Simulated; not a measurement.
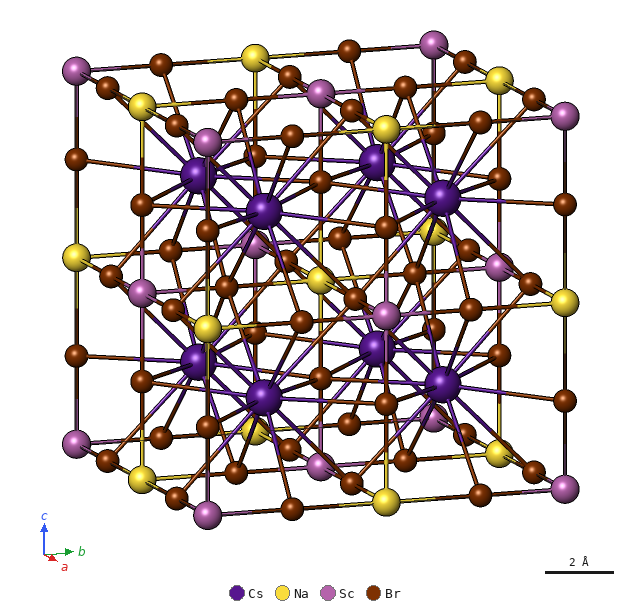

The figure gives a ball-and-stick picture of the atoms, viewed slightly off an axis. The lines enclose the conventional unit cell; boundary atoms appear with their images.

The composition is Cs$_{2}$NaScBr$_{6}$.

Q: Structure type?

A: Double perovskite (elpasolite, K₂NaAlF₆ type).

Q: What is the coordination of Br?

A: Four Cs, one Na and one Sc in a distorted octahedral arrangement (about 4.0 Å to Cs, 3.0 Å to Na, 2.7 Å to Sc).

Q: In how many dimensions do the bonds extend?

A: With all bonds counted the structure is a three-dimensional framework. Leaving out the bonds to Cs and Na, what remains is separate ScBr6 groups.

The structure comes from a structure listed in the Materials Project. Earlier steps of the study may have refined or changed the cell and positions. A calculation with the program used it as input.

Cost: the PBE single point behind this (10 atoms in its input) took 3.9 s (wall time) on 2 threads of Intel Xeon 6975P-C (Granite Rapids), with a peak memory of 0.73 GiB. The host was shared with other jobs. The program was a development build.
